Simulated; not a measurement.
Consider Ga$_{15}$GeO$_{24}$ (cell with a defect).

Input

```
crystal:
  lattice:
    - [4.8247076482, -1.5417565259, 5.7191861577]
    - [6.2274305564, 4.6252695778, 0.0114918234]
    - [-1.4027229082, 6.1670261037, 5.7076943343]
  atoms:
    - { symbol: Ge, position: [0.7134970117, 0.461807101, 0.0907870074], spin: 0.2 }
    - { symbol: Ga, position: [0.9647967349, 0.2150301329, 0.829926584] }
    - { symbol: Ga, position: [0.4647967349, 0.7150301329, 0.329926584] }
    - { symbol: Ga, position: [0.2147967349, 0.9650301329, 0.579926584] }
    - { symbol: Ga, position: [0.0352032651, 0.7849698671, 0.170073416] }
    - { symbol: Ga, position: [0.2852032651, 0.5349698671, 0.920073416] }
    - { symbol: Ga, position: [0.7852032651, 0.0349698671, 0.420073416] }
    - { symbol: Ga, position: [0.5352032651, 0.2849698671, 0.670073416] }
    - { symbol: Ga, position: [0.9009744926, 0.4160269664, 0.4132233983] }
    - { symbol: Ga, position: [0.1509744926, 0.1660269664, 0.1632233983] }
    - { symbol: Ga, position: [0.6509744926, 0.6660269664, 0.6632233983] }
    - { symbol: Ga, position: [0.4009744926, 0.9160269664, 0.9132233983] }
    - { symbol: Ga, position: [0.8490255074, 0.8339730336, 0.8367766017] }
    - { symbol: Ga, position: [0.0990255074, 0.5839730336, 0.5867766017] }
    - { symbol: Ga, position: [0.5990255074, 0.0839730336, 0.0867766017] }
    - { symbol: Ga, position: [0.3490255074, 0.3339730336, 0.3367766017] }
    - { symbol: O, position: [0.4272193138, 0.899757442, 0.6819867469] }
    - { symbol: O, position: [0.6772193138, 0.649757442, 0.4319867469] }
    - { symbol: O, position: [0.1772193138, 0.149757442, 0.9319867469] }
    - { symbol: O, position: [0.9199853561, 0.3979549922, 0.181183899], spin: 0.2 }
    - { symbol: O, position: [0.3227806862, 0.350242558, 0.5680132531] }
    - { symbol: O, position: [0.5727806862, 0.100242558, 0.3180132531] }
    - { symbol: O, position: [0.0727806862, 0.600242558, 0.8180132531] }
    - { symbol: O, position: [0.8227806862, 0.850242558, 0.0680132531] }
    - { symbol: O, position: [0.6648867886, 0.6890664708, 0.9154390491], spin: 0.2 }
    - { symbol: O, position: [0.9124557017, 0.4349469246, 0.651903732] }
    - { symbol: O, position: [0.4124557017, 0.9349469246, 0.151903732] }
    - { symbol: O, position: [0.1624557017, 0.1849469246, 0.401903732] }
    - { symbol: O, position: [0.0875442983, 0.5650530754, 0.348096268] }
    - { symbol: O, position: [0.3375442983, 0.3150530754, 0.098096268] }
    - { symbol: O, position: [0.8375442983, 0.8150530754, 0.598096268] }
    - { symbol: O, position: [0.5875442983, 0.0650530754, 0.848096268] }
    - { symbol: O, position: [0.7503553586, 0.2416837805, 0.5063260043] }
    - { symbol: O, position: [0.0003553586, 0.9916837805, 0.2563260043] }
    - { symbol: O, position: [0.5003553586, 0.4916837805, 0.7563260043] }
    - { symbol: O, position: [0.2503553586, 0.7416837805, 0.0063260043] }
    - { symbol: O, position: [0.9996446414, 0.0083162195, 0.7436739957] }
    - { symbol: O, position: [0.2496446414, 0.7583162195, 0.4936739957] }
    - { symbol: O, position: [0.7558283463, 0.2567840599, 0.9935949417], spin: 0.2 }
    - { symbol: O, position: [0.4907018563, 0.5141639319, 0.2362857913], spin: 0.2 }
  host:
    lattice:
      - [6.2274305564, -1.5417565259, 0.0114918234]
      - [6.2274305564, 1.5417565259, 0.0114918234]
      - [-1.4027229082, 0.0, 5.7076943343]
    atoms:
      - { symbol: Ga, position: [0.0899134339, 0.0899134339, 0.7947233189] }
      - { symbol: Ga, position: [0.9100865661, 0.9100865661, 0.2052766811] }
      - { symbol: Ga, position: [0.6585007295, 0.6585007295, 0.3141978909] }
      - { symbol: Ga, position: [0.3414992705, 0.3414992705, 0.6858021091] }
      - { symbol: O, position: [0.1634883779, 0.1634883779, 0.1092060607] }
      - { symbol: O, position: [0.8365116221, 0.8365116221, 0.8907939393] }
      - { symbol: O, position: [0.1737013131, 0.1737013131, 0.5643594337] }
      - { symbol: O, position: [0.8262986869, 0.8262986869, 0.4356405663] }
      - { symbol: O, position: [0.4960195696, 0.4960195696, 0.2566813629] }
      - { symbol: O, position: [0.5039804304, 0.5039804304, 0.7433186371] }
basis:
  ecutwfc: 420
  xc_grid: 2
kpoints:
  mp_grid: { grid: [2, 2, 2], shift: [0.5, 0.5, 0.5] }
hamiltonian:
  xc: pbe
scf:
  occupations: { method: gaussian, width: 0.01 }
output:
  forces: true
  stress: false
  eigenvalues: true
  populations: true
  charged_corrections: { defect_position: [0.71479673, 0.46503013, 0.07992658] }
  write_density: true
  write_potential: true
  elf: true
  volumetric_format: npy
magnetization:
  spin_polarized: true
relax:
  adjacent_minimum: "off"
  f_tol: 0.025
  max_steps: 60
```

Command:

```sh
dft run input.yaml --threads 8 --pin off --max-ram 22528MiB --backend cpu --events-out ev --progress --plain --runs-dir out
```

The fields are those of the relaxed geometry.

The program warned that a starting moment wasn't kept; spin-polarised, but the moments vanished.

Method: DFT PBE, scalar-relativistic, plane waves, PAW.

### Predict the valence pseudo-density and electron localisation function between the atoms.

Ge–O (1.80 Å): ρ at the midpoint is about 0.98 e/Å³; the ELF peaks at about 0.80 in the valence shell of O, 0.6 Å from its nucleus, and is about 0.50 at the midpoint.
Ga–O (1.86 Å): the density is about 0.79 e/Å³ at the midpoint; the ELF peaks at about 0.80 in the valence shell of O, 0.6 Å from its nucleus, and is about 0.40 at the midpoint.
Ga–O (1.90 Å): ρ is about 0.75 e/Å³ halfway; the ELF peaks at about 0.80 in the valence shell of O, 0.6 Å from its nucleus, and is about 0.35 at the midpoint.
Ga–O (1.95 Å): ρ at the midpoint is about 0.65 e/Å³; the ELF peaks at about 0.85 in the valence shell of O, 0.6 Å from its nucleus, and is about 0.35 at the midpoint.

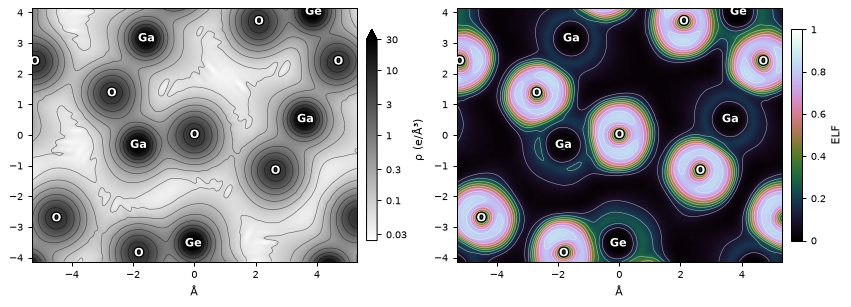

Computed valence pseudo-density and electron localisation function on the (111) plane of the calculation cell, in this order. 

Core electrons are frozen (PAW), and the valence fields are smoothed inside the atomic spheres.

The PBE relaxation behind this (40 atoms in its input) took 3 min of wall time on 8 threads of Intel Xeon at 2.5 GHz (Skylake/Cascade Lake), with a peak memory of 3.6 GiB. The machine was shared, so the time is rough. The program was a development build.
